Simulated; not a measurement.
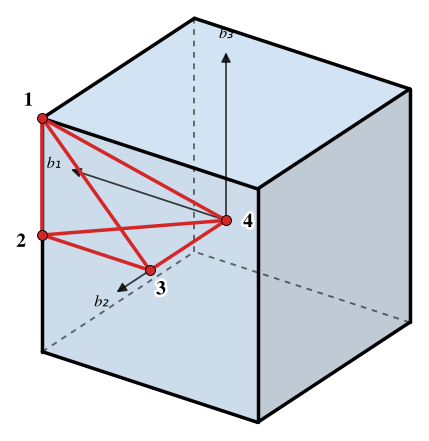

For CaTiO3, the geometry relaxed with DFT, LDA, plane waves, PAW: the first Brillouin zone of a simple cubic lattice (cP; extended symbol cP2) is drawn with its special points numbered. Geometry calculated from the standardised cell; symmetry tolerance 0.002 Å.

a = 3.804 Å, b = 3.804 Å, c = 3.804 Å, α = 90.00°, β = 90.00°, γ = 90.00°.

Labels and path follow the convention of Hinuma et al. (2017), as computed by seekpath; the arrows show the directions of the reciprocal primitive vectors b₁, b₂, b₃, in which coordinates are given.

Question: Which special point is each number?

Answer:
```csv
no.,label,coordinates
1,R,"(1/2, 1/2, 1/2)"
2,M,"(1/2, 1/2, 0)"
3,X,"(0, 1/2, 0)"
4,Γ,"(0, 0, 0)"
```

The LDA relaxation behind this (5 atoms in its input) took 18 s on one thread of AMD EPYC 7R13 (Zen 3), with a peak memory of 0.51 GiB. The host was shared with other jobs. The program was a development build.
